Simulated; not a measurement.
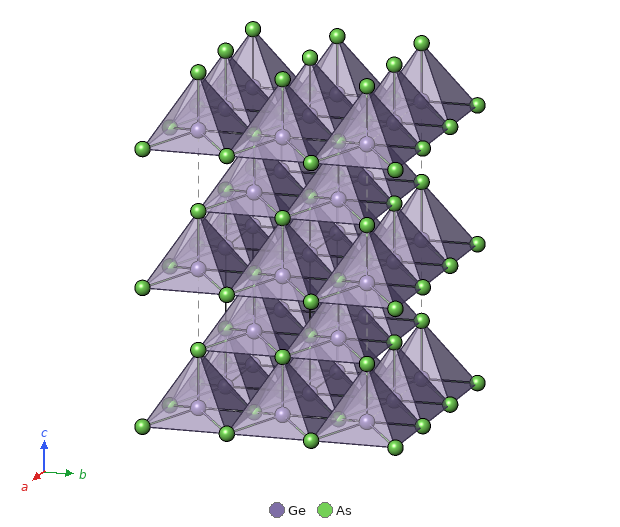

Polyhedra are drawn about Ge (bonds: As–Ge below 3 Å); other atoms are plain spheres.

GeAs (space group I4mm, No. 107). Coordinates: the geometry relaxed with DFT r2SCAN, scalar-relativistic, plane waves, PAW.

Sharing among the drawn polyhedra:

| site | polyhedron | corner-sharing neighbours | edge-sharing | face-sharing | bond (Å) |
| --- | --- | --- | --- | --- | --- |
| Ge | GeAs5 square pyramid | 12 | 4 | 0 | 2.49–2.66 |

They form a three-dimensional framework of corner- and edge-sharing square pyramids.

Timing: a run of the r2SCAN cell relaxation behind this (2 atoms in its input) needed 3.3 min (wall time) on one thread (processor not recorded). The program was a development build.
